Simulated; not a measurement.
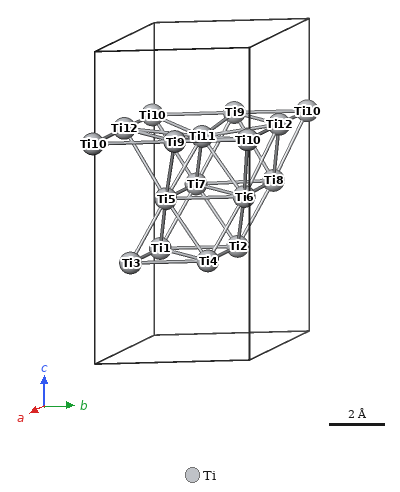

Fig. 1: The input geometry (ball-and-stick view of the cell of the calculation, with the vacuum cut short, seen slightly off an axis; atoms are numbered from 1 in the order of the input). An atom can appear more than once, as a periodic image.

Ti: single-point calculation

System: Ti (slab, 12 atoms in the cell).
Method: DFT PBE+D3(BJ), scalar-relativistic, plane waves, PAW, no spin polarisation.

The structure derives from an entry of the Crystallography Open Database. It belongs to a series of runs on one base structure; here: the slab at its places in the relaxed adsorbed structure. Figures and captions count atoms from 1; the log counts them from 0 in places.

**The program's output**
```
Engine: dft, aarch64-unknown-linux-gnu
Pseudopotentials: kind: paw
Pseudopotential: Ti, paw, valence charge 12, recommended cutoff 420 eV (normal), Ti.paw
Functional definition: PBE
  parameter kappa = 0.804
  parameter beta = 0.06672455060314922
  exchange = pbe_x(kappa = kappa, mu = beta*pi^2/3)
  correlation = pbe_c(beta = beta)
Crystal: 12 atoms, lattice volume = 691.152 Å³
Basis set: ecut = 420 eV, 13557 PW (Γ), exchange–correlation on 80×80×360 points (8 copies of the dense FFT grid, shifted against one another)
Bands: 87, of which v1, the nominal top of the filled ones, is band 72 counted from 1 (71 counted from 0)
Symmetry: 1 space group operations
Space group: P1 (ITA 1), of the structure as read, at distance tolerance 8.8e-5 Å
k-points: 10 of 16 (time reversal used)
Non-local potential: Ti, projectors of the file, l = 0: 3, l = 1: 2, l = 2: 3, l = 3: 1
PAW form: soft (Blöchl's): semilocal exchange-correlation on the pseudo side does not see the compensation charge
PAW one-centre angular grid: Ti, 590 points (default); XC on 64 Gauss nodes
Initial density: superposition of atomic densities (neutral atoms: chi_scale 0, normalization atom), corrected by the library's trained network
Initial wavefunctions: pseudopotential atomic-orbital guess
Functional: x = pbe(κ = 0.804, μ = 0.2195149727645171), c = pbe(β = 0.06672455060314922)
SCF iter   1: F=—  HF=-29993.459521 eV  |F-HF|=—  |Δ(HF+E_count)|=         —  Δρ=5.72e-3  dr2=1.10e0  ethr=1.77e-3  p=0.016 e·Å  D=4.10e-3 V/Å  ΔV_dip=-0.10 eV  dr2_dipole=2.50e-1  V_vac-E_F(+/−)=4.13/4.23 eV  ⟨swp⟩=9.0  Hψ=4004  notcnv=0
efield: sawtooth ramp at fractional position 0.9023 (placed from the atoms, in the widest stretch of the axis that holds none; the zero of the levels goes with the place), width 0.0400; the density the first Hamiltonian is built on has a dipole p = 0.016 e·Å; the dipole correction subtracts the counter field D = 4.10e-3 V/Å, which shifts the + side's vacuum level by -0.10 eV against the − side's; the planar-averaged density in the ramp window peaks in size at 7.3e-6 e/Å³
preconditioner: auto → LDOS  [metal: Δε(μ)=0.126 eV  Ē_g=2.131 eV  σ=0.100 eV  W_gap=0.47  n_scr=94 (ndim 8)  ℏωp=9.8 eV  f_vac=0.629  D(μ)=20.74/eV (n_scr^D=138)  β→1.0]
SCF iter   2: F=—  HF=-29993.442960 eV  |F-HF|=—  |Δ(HF+E_count)|=   1.66e-2  Δρ=3.24e-3  dr2=1.11e-1  ethr=7.62e-4  p=0.015 e·Å  D=3.97e-3 V/Å  ΔV_dip=-0.10 eV  dr2_dipole=2.90e-3  V_vac-E_F(+/−)=4.40/4.49 eV  ⟨swp⟩=2.3  Hψ=1184  notcnv=0  defer=27
SCF iter   3: F=—  HF=-29993.436433 eV  |F-HF|=—  |Δ(HF+E_count)|=   6.53e-3  Δρ=1.37e-3  dr2=2.60e-2  ethr=7.73e-5  p=0.018 e·Å  D=4.65e-3 V/Å  ΔV_dip=-0.11 eV  dr2_dipole=6.85e-4  V_vac-E_F(+/−)=4.40/4.51 eV  ⟨swp⟩=2.0  Hψ=1201  notcnv=0  defer=27
SCF iter   4: F=—  HF=-29993.433997 eV  |F-HF|=—  |Δ(HF+E_count)|=   2.44e-3  Δρ=2.61e-4  dr2=9.15e-4  ethr=1.80e-5  p=0.019 e·Å  D=4.99e-3 V/Å  ΔV_dip=-0.12 eV  dr2_dipole=6.23e-5  V_vac-E_F(+/−)=4.41/4.53 eV  ⟨swp⟩=2.2  Hψ=1073  notcnv=0  defer=27
SCF iter   5: F=—  HF=-29993.434116 eV  |F-HF|=—  |Δ(HF+E_count)|=   1.20e-4  Δρ=1.20e-4  dr2=1.67e-4  ethr=6.35e-7  p=0.020 e·Å  D=5.24e-3 V/Å  ΔV_dip=-0.13 eV  dr2_dipole=2.77e-6  V_vac-E_F(+/−)=4.42/4.55 eV  ⟨swp⟩=2.2  Hψ=1104  notcnv=0  defer=27
SCF iter   6: F=—  HF=-29993.434190 eV  |F-HF|=—  |Δ(HF+E_count)|=   7.37e-5  Δρ=4.80e-5  dr2=3.21e-5  ethr=1.16e-7  p=0.021 e·Å  D=5.51e-3 V/Å  ΔV_dip=-0.13 eV  dr2_dipole=1.73e-6  V_vac-E_F(+/−)=4.42/4.56 eV  ⟨swp⟩=2.0  Hψ=1106  notcnv=0  defer=27
SCF iter   7: F=—  HF=-29993.434184 eV  |F-HF|=—  |Δ(HF+E_count)|=   6.37e-6  Δρ=1.90e-5  dr2=3.81e-6  ethr=2.23e-8  p=0.021 e·Å  D=5.60e-3 V/Å  ΔV_dip=-0.14 eV  dr2_dipole=4.07e-7  V_vac-E_F(+/−)=4.42/4.56 eV  ⟨swp⟩=2.0  Hψ=1107  notcnv=0  defer=16
SCF iter   8: F=—  HF=-29993.434188 eV  |F-HF|=—  |Δ(HF+E_count)|=   4.06e-6  Δρ=7.38e-6  dr2=5.79e-7  ethr=2.64e-9  p=0.022 e·Å  D=5.65e-3 V/Å  ΔV_dip=-0.14 eV  dr2_dipole=3.67e-9  V_vac-E_F(+/−)=4.42/4.56 eV  ⟨swp⟩=2.0  Hψ=1100  notcnv=0  defer=16
SCF iter   9: F=-29993.434188 eV  HF=-29993.434188 eV  |F-HF|=1.15e-7  |Δ(HF+E_count)|=   5.58e-7  Δρ=2.49e-6  dr2=5.00e-8  ethr=6.94e-11  p=0.022 e·Å  D=5.66e-3 V/Å  ΔV_dip=-0.14 eV  dr2_dipole=1.59e-9  V_vac-E_F(+/−)=4.42/4.56 eV  ⟨swp⟩=16.3  Hψ=3907  notcnv=0
SCF 1 converged in 9 iterations: F = -29993.434188 eV  dr2 = 5.00e-8
  greatest PAW one-centre occupation: 0.999 electrons in one spin orbital (limit 2), on the Ti atom at site 5 (counted from 0), in its partial waves of l = 0
SCF converged after 9 iterations
Free energy (F): -29993.434188 eV
Harris-Foulkes:  -29993.434188 eV  (|F-HF|=1.15e-7)
Internal energy: -29993.324684 eV  (E = F + TS)
E sigma→0 (E₀):  -29993.379436 eV
Entropy (-TS):   -0.109505 eV (-9.125 meV/atom)
Fermi energy:    0.992792 eV
Dipole field:    D = 0.005692 V/Å  (p = 0.021741 e·Å, saw-weighted, corrected)
Work function:   Φ+ = 4.4247 eV   Φ− = 4.5640 eV
Levels:          The Fermi level and band energies are counted from a zero that moves with the ramp; work functions are not
--- Per-component energies (eV) ---
  E_band       = -3652.630796
  E_kinetic    = 3276.349322
  E_local      = -153642.163141  (includes V_loc(G=0)·N_el)
  E_nonlocal   = 107.501000
  E_hartree    = 75061.657706
  E_xc         = -1165.182941
  E_vxc        = -1457.254903  (∫ρ·V_xc dr)
  E_paw        = -12576.918948  (= ΣΔE_a)
  E_vpaw       = -2060.436418  (= ΣTr[D̂ρ^β])
  E_aug_tail   = 0.001480  (compensation charges beyond the density's cutoff)
  E_efield     = 0.000062  (sawtooth field / dipole correction)
  E_vefield    = 0.058919  (∫n·V_field dr)
  E_ewald      = 58950.536895
  E_disp       = -5.106118  (pairwise vdW)
  E_smearing   = -0.109505  (= −TS)
  E_closure    = 0.000000  (closes the sum)
  Σ components = -29993.434188   (vs F -29993.434188, Δ=0.00e0)
--- Forces (eV/Å), atoms counted from 1 ---
  atom   1  Ti    -0.00193486     0.00540363     0.06179194
  atom   2  Ti     0.00482443    -0.00018726     0.05439041
  atom   3  Ti    -0.00204056    -0.00300635    -0.33408623
  atom   4  Ti    -0.00858206    -0.00050167     0.06422312
  atom   5  Ti     0.02923160    -0.01843021     0.19652996
  atom   6  Ti     0.00395682     0.03836447     0.18721756
  atom   7  Ti    -0.03120824    -0.02202204     0.19180151
  atom   8  Ti    -0.00250223     0.00246680     0.22054104
  atom   9  Ti     0.00992911    -0.31157700    -0.42380160
  atom  10  Ti    -0.27646818     0.15289839    -0.41529015
  atom  11  Ti    -0.00412314     0.00856495     0.61528428
  atom  12  Ti     0.27892303     0.14802667    -0.41859973
  max |Σ_I F_I| component: 5.72e-6 eV/Å
--- Band table (eV; the first three rows and the last of 10) ---
  k-point 0: bands = ["-55.7923", "-55.7426", "-55.6930", "-55.6881", "-55.6338", "-55.6337", "-55.6236", "-55.5069", "-55.4444", "-55.3756", "-55.3653", "-55.3643", "-32.3911", "-32.3255", "-32.3253", "-32.3033", "-32.2580", "-32.2484", "-32.2476", "-32.1919", "-32.1631", "-32.1625", "-32.0848", "-32.0152", "-32.0106", "-31.8786", "-31.8453", "-31.8448", "-31.8230", "-31.8150", "-31.8148", "-31.8107", "-31.7787", "-31.7758", "-31.7547", "-31.6805", "-31.6798", "-31.6656", "-31.6653", "-31.6211", "-31.5696", "-31.5689", "-31.5128", "-31.5080", "-31.5076", "-31.4975", "-31.3911", "-31.3904", "-4.6296", "-3.2551", "-2.0430", "-1.5540", "-1.5517", "-1.4865", "-1.3269", "-1.3146", "-1.3145", "-0.8631", "-0.8629", "-0.8608", "-0.7287", "-0.5987", "-0.5961", "0.0190", "0.1271", "0.1290", "0.7916", "0.9184", "1.1690", "1.2905", "1.2929", "1.3475", "1.5655", "1.5662", "1.7396", "1.7888", "1.7901", "1.8219", "1.8240", "1.8500", "2.0459", "2.0472", "2.0516", "2.0531", "2.0534", "2.1819", "2.1844"]
  k-point 1: bands = ["-55.7824", "-55.7266", "-55.7008", "-55.6885", "-55.6481", "-55.6339", "-55.6259", "-55.5040", "-55.4383", "-55.3845", "-55.3670", "-55.3645", "-32.3462", "-32.2773", "-32.2651", "-32.2408", "-32.2273", "-32.2025", "-32.1867", "-32.1515", "-32.1323", "-32.1278", "-32.0786", "-32.0330", "-32.0160", "-31.9289", "-31.8791", "-31.8722", "-31.8647", "-31.8417", "-31.8165", "-31.7949", "-31.7909", "-31.7779", "-31.7671", "-31.7308", "-31.7223", "-31.6932", "-31.6803", "-31.6132", "-31.5854", "-31.5691", "-31.5497", "-31.5420", "-31.4942", "-31.4911", "-31.4609", "-31.4081", "-4.1775", "-2.8264", "-1.8353", "-1.6397", "-1.3998", "-1.3280", "-1.3001", "-1.1001", "-1.0897", "-0.6657", "-0.5283", "-0.5243", "-0.4830", "-0.3828", "-0.3673", "0.1130", "0.1941", "0.2097", "0.6657", "0.8431", "1.0101", "1.0469", "1.1358", "1.1580", "1.2631", "1.3839", "1.3891", "1.5483", "1.5596", "1.5672", "1.6429", "1.7473", "1.7898", "1.8472", "1.9127", "2.0207", "2.0238", "2.0509", "2.1382"]
  k-point 2: bands = ["-55.7696", "-55.7121", "-55.6898", "-55.6887", "-55.6847", "-55.6339", "-55.6265", "-55.5016", "-55.4259", "-55.4003", "-55.3678", "-55.3645", "-32.2956", "-32.2084", "-32.1983", "-32.1702", "-32.1640", "-32.1464", "-32.1040", "-32.0956", "-32.0821", "-32.0785", "-32.0590", "-32.0308", "-32.0100", "-31.9903", "-31.9729", "-31.9634", "-31.9326", "-31.8974", "-31.8878", "-31.8231", "-31.7816", "-31.7554", "-31.7431", "-31.7424", "-31.7223", "-31.7066", "-31.6787", "-31.6579", "-31.6222", "-31.6045", "-31.5878", "-31.5599", "-31.5367", "-31.4770", "-31.4642", "-31.4404", "-3.0207", "-3.0063", "-1.8484", "-1.8356", "-1.0543", "-1.0186", "-0.8773", "-0.8027", "-0.7322", "-0.7193", "-0.0996", "-0.0891", "-0.0277", "0.0199", "0.0878", "0.1703", "0.3507", "0.4191", "0.5004", "0.5045", "0.5792", "0.6264", "0.7620", "0.7849", "0.8099", "0.8616", "1.0006", "1.0174", "1.0473", "1.1757", "1.2710", "1.4087", "1.4833", "1.6860", "1.6870", "1.8739", "1.9343", "1.9645", "2.2393"]
  k-point 9: bands = ["-55.7706", "-55.7070", "-55.6929", "-55.6897", "-55.6847", "-55.6339", "-55.6265", "-55.5015", "-55.4260", "-55.4001", "-55.3678", "-55.3646", "-32.2967", "-32.2085", "-32.1990", "-32.1718", "-32.1631", "-32.1470", "-32.1021", "-32.0950", "-32.0824", "-32.0794", "-32.0575", "-32.0319", "-32.0094", "-31.9905", "-31.9725", "-31.9641", "-31.9329", "-31.8959", "-31.8851", "-31.8237", "-31.7822", "-31.7588", "-31.7434", "-31.7426", "-31.7202", "-31.7046", "-31.6801", "-31.6578", "-31.6222", "-31.6054", "-31.5879", "-31.5598", "-31.5370", "-31.4770", "-31.4642", "-31.4398", "-3.0210", "-3.0062", "-1.8491", "-1.8360", "-1.0541", "-1.0191", "-0.8774", "-0.8038", "-0.7339", "-0.7206", "-0.1005", "-0.0921", "-0.0245", "0.0201", "0.0854", "0.1698", "0.3522", "0.4184", "0.5001", "0.5015", "0.5752", "0.6229", "0.7604", "0.7840", "0.8086", "0.8601", "0.9983", "1.0201", "1.0507", "1.1763", "1.2758", "1.4130", "1.4805", "1.6849", "1.6873", "1.8762", "1.9514", "1.9675", "2.2401"]
```

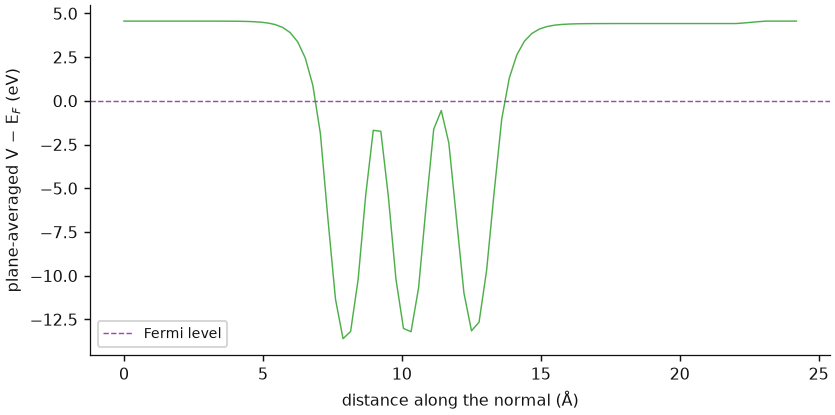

Fig. 2: Plane average of the electrostatic potential energy of an electron across the cell, from the Fermi level. The vacuum level lies 4.42 eV above the Fermi level on the upper side and 4.56 eV on the lower.

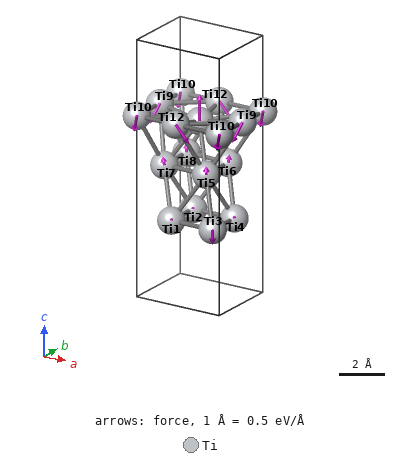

Fig. 3: Forces on the atoms as pink arrows (ball-and-stick view of the cell of the calculation, with the vacuum cut short, seen slightly off an axis; atoms are numbered from 1 in the order of the input). The largest act on Ti11 (0.62 eV/Å); Ti9, Ti12 (0.53 eV/Å); Ti10 (0.52 eV/Å); Ti3 (0.33 eV/Å), among others. The geometry is not a stationary point of this energy.

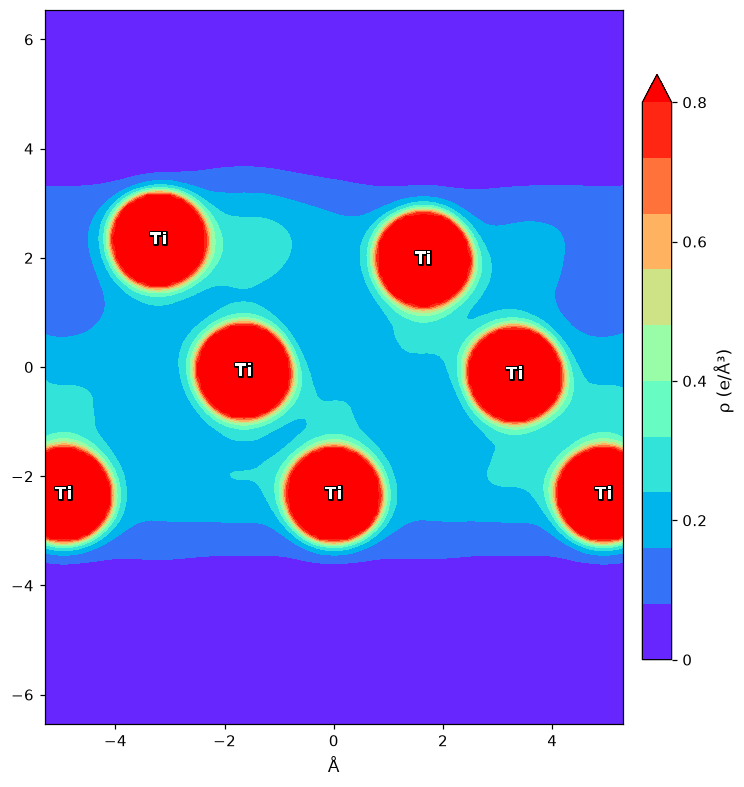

Fig. 4: Valence charge density (pseudo) on the (110) plane of the calculation cell, a cut from vacuum to vacuum. Atoms in the plane: Ti. Ti–Ti (2.69 Å): ρ at the midpoint is about 0.24 e/Å³. Ti–Ti (2.74 Å): ρ is about 0.24 e/Å³ halfway. Ti–Ti (2.80 Å): ρ at the midpoint is about 0.23 e/Å³. Ti–Ti (2.87 Å): the density is about 0.21 e/Å³ at the midpoint. The density dies away to nearly zero in the vacuum. In a PAW calculation such maps are meaningful between the atoms, not at the nuclei.

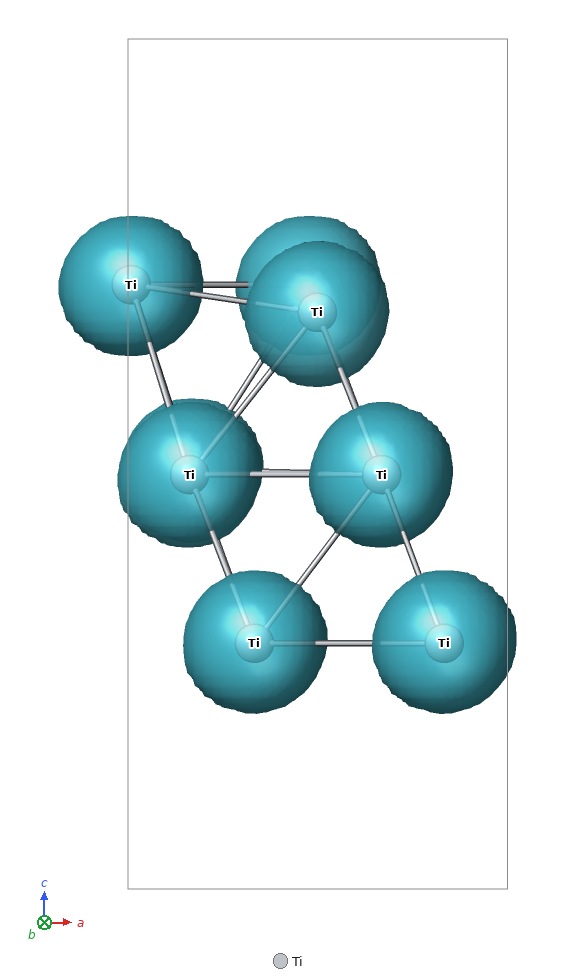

Fig. 5: Isosurface of the valence pseudo-density at 0.5 e/Å³ (cyan), seen along the b axis. Sticks mark near contacts. At this value the density breaks into separate islands; it holds about 75 % of the electrons treated as valence (semicore included). It is pinched off along the Ti–Ti (2.69 Å), Ti–Ti (2.73 Å), Ti–Ti (2.80 Å) and Ti–Ti (2.86 Å) contacts. On the grid the lowest density along these lines, outside the cores, is 0.25 e/Å³ (Ti–Ti, 2.69 Å), 0.24 e/Å³ (Ti–Ti, 2.73 Å), 0.23 e/Å³ (Ti–Ti, 2.80 Å) and 0.21 e/Å³ (Ti–Ti, 2.86 Å).

The run was set up as follows.

**Input file**
```yaml
crystal:
  lattice:
    - [5.7102790045, 0.0, 0.0]
    - [-2.8551395022, 4.9452466806, 0.0]
    - [0.0, 0.0, 24.4753232833]
  atoms:
    - { symbol: Ti, position: [0.3333333333, 0.1666666667, 0.3268598297] }
    - { symbol: Ti, position: [0.3333333333, 0.6666666667, 0.3268598297] }
    - { symbol: Ti, position: [0.8333333333, 0.1666666667, 0.3268598297] }
    - { symbol: Ti, position: [0.8333333333, 0.6666666667, 0.3268598297] }
    - { symbol: Ti, position: [0.6683820818, 0.3314876659, 0.4166739341] }
    - { symbol: Ti, position: [0.6682788078, 0.8373082901, 0.4167016818] }
    - { symbol: Ti, position: [0.1624891817, 0.3315723217, 0.4166453148] }
    - { symbol: Ti, position: [0.1664133623, 0.8334050238, 0.4191222551] }
    - { symbol: Ti, position: [0.0085799679, 0.5198019857, 0.5177454506] }
    - { symbol: Ti, position: [0.0092026846, -0.0090858138, 0.517402833] }
    - { symbol: Ti, position: [0.499133326, 0.4999481813, 0.5030260084] }
    - { symbol: Ti, position: [0.4795000484, -0.009112374, 0.5177049674] }
basis:
  ecutwfc: 420
kpoints:
  mp_grid: { grid: [4, 4, 1] }
hamiltonian:
  xc: pbe
  dispersion: d3bj
scf:
  occupations: { method: gaussian, width: 0.1 }
output:
  forces: true
  eigenvalues: true
  write_density: true
  volumetric_format: npy
efield:
  axis: 3
  dipole_correction: true
  ramp_width: 0.04
```

Launch command:
```bash
dft run input.yaml --threads 4 --pin off --max-ram 10240MiB --backend cpu --events-out ev --progress --plain --runs-dir out
```

**Summary**

| quantity | value |
| --- | --- |
| outcome | converged |
| electrons treated | 144 |
| free energy | −29993.4342 eV |
| work function, top face | 4.42 eV |
| work function, bottom face | 4.56 eV |
| Fermi energy | 0.993 eV |
| gap on the k-point mesh | none (metallic) |
| work function (upper face) | 4.42 eV |
| largest force (length of the vector) | 0.615 eV/Å |
| hardware | 4 threads of Arm Neoverse V1, 24 GiB of memory available, shared host |
| wall time | 15 s (CPU time 59 s) |
| peak memory | 1.5 GiB |
